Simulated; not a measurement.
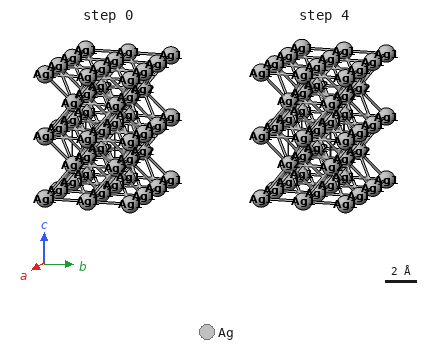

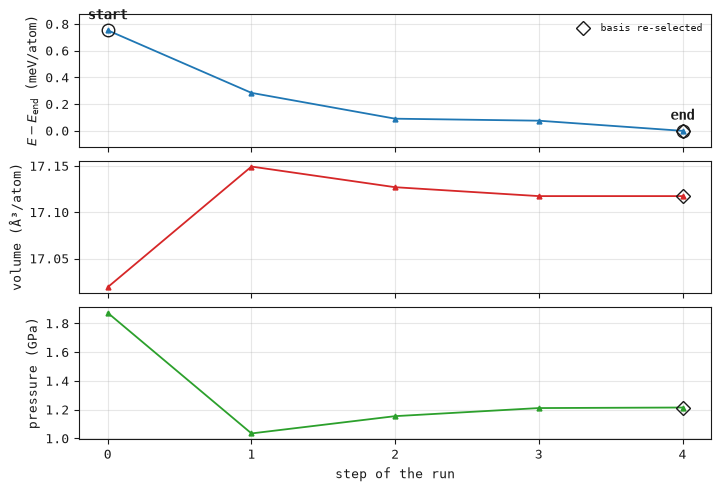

First and last geometry of a relaxation of a crystal of Ag (set up in Immm), with the history of the run. A ball-and-stick model of the cell of the calculation, repeated 3 × 2 × 2 with one cell outlined, seen slightly off an axis.

Case: uniaxial strain along a of -3.0 %; b, c and atoms relaxed.

Method: DFT r2SCAN, scalar-relativistic, plane waves, PAW.

Input file:
```yaml
crystal:
  lattice:
    - [1.9906128352, 1.9906128352, 0.0]
    - [-2.067569517, 2.067569517, 0.0]
    - [0.0, 0.0, 4.1351390339]
  atoms:
    - { symbol: Ag, position: [0.0, 0.0, 0.0] }
    - { symbol: Ag, position: [0.5, 0.5, 0.5] }
basis:
  ecutwfc: 500
kpoints:
  mp_grid: { grid: [18, 18, 12] }
hamiltonian:
  xc: r2scan
scf:
  occupations: { method: gaussian, width: 0.1 }
output:
  forces: true
  stress: true
  eigenvalues: true
relax:
  adjacent_minimum: "off"
  f_tol: 0.008
  max_steps: 40
  cell: { stress_tol: 0.015, fix: [a, angles] }
```

Run as
```bash
dft run input.yaml --threads 1 --pin off --max-ram 2560MiB --backend cpu --events-out ev --progress --plain --runs-dir out
```

Question: Read the history and describe the run.

Answer: It converged. No atom moves by more than 0.005 Å relative to the cell. The drawn cell changes as follows: a unchanged at 2.815 Å, b 2.924 → 2.900 Å (−0.8 %), c 4.135 → 4.193 Å (+1.4 %); the volume changes by +0.6 %. Among the contacts that change: Ag1–Ag1 2.924 → 2.900 Å, Ag1–Ag2 2.897 → 2.912 Å. The space group, which depends on the tolerance, stays Immm (No. 71). Over 3 accepted moves (4 points after the start) the energy falls by 0.8 meV per atom. All forces vanish by symmetry, so only the cell relaxes. Pressure: 1.87 GPa at the start and 1.22 GPa at the end. At 1 point the geometry stayed and the basis and grid were re-selected for the new cell (energy shift of 0.1 meV per atom at most each time). The run took 8.8 min on 1 thread of Intel(R) Xeon(R) Processor @ 2.50GHz (Skylake/Cascade Lake) (shared host), peak memory 0.88 GiB.

| step | E − E(0), meV/atom | pressure, GPa | volume, Å³/atom | note |
| --- | --- | --- | --- | --- |
| 0 | 0.00 | 1.87 | 17.019 |  |
| 1 | -0.47 | 1.03 | 17.149 |  |
| 2 | -0.66 | 1.16 | 17.127 |  |
| 3 | -0.68 | 1.21 | 17.117 |  |
| 4 | -0.75 | 1.22 | 17.117 | same geometry, new basis |
